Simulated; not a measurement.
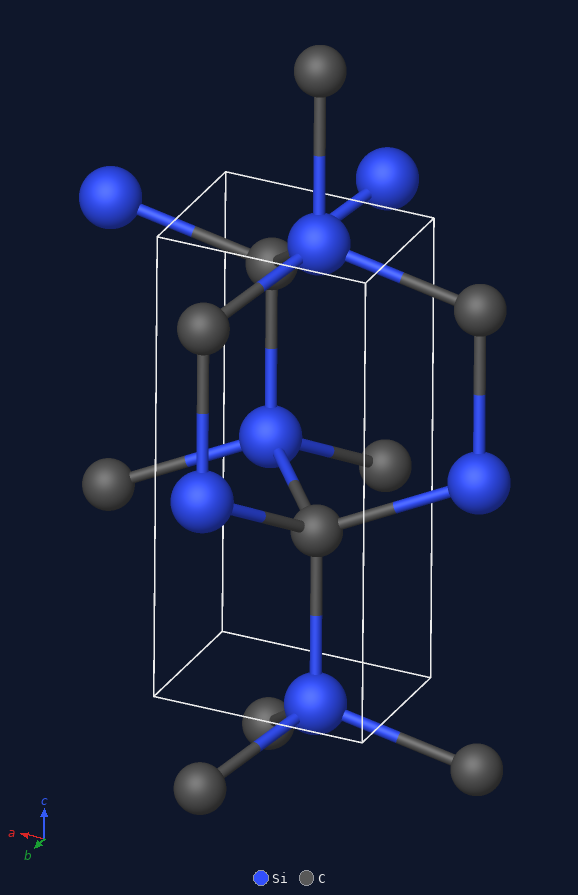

The figure gives a ball-and-stick picture of the atoms, viewed from a general direction. Thin lines show the unit cell, with boundary atoms drawn in all their periodic places. Atoms of adjacent cells appear where they bond to atoms in the box.

SiC, a = 3.08 Å, b = 3.08 Å, c = 5.05 Å, α = 89.71°, β = 90.57°, γ = 120.00°.

Electronic-structure method: DFT r2SCAN, scalar-relativistic, plane waves, PAW. Parameters: a kinetic-energy cutoff of 500 eV, Brillouin-zone sampling on a 12×12×6 mesh, Gaussian smearing of 0.05 eV, no spin polarisation.

Question: What is the electronic character?

Answer: A semiconductor at this level, with a gap of 2.64 eV on the k-mesh (the true edges may lie between mesh points, so the gap can be somewhat smaller).

Question: What is the computed pressure?

Answer: The computed pressure is 0.0 GPa, close to zero. The stress isn't hydrostatic: its largest component is 1.8 GPa in size.

Origin of the cell: a structure as deposited in the Crystallography Open Database. The cell was then strained or its atoms displaced on purpose. The program was used for an electronic-structure calculation on it.

Time and hardware: the r2SCAN single point behind this (4 atoms in its input) needed 44 s (wall time) on one thread of Intel Xeon at 2.5 GHz (Skylake/Cascade Lake), with a peak memory of 0.58 GiB. Launch command: `dft run input.yaml --threads 1 --pin off --max-ram 2560MiB --backend cpu --events-out ev --progress --plain --runs-dir out`. The host was shared, and the program was a development build.
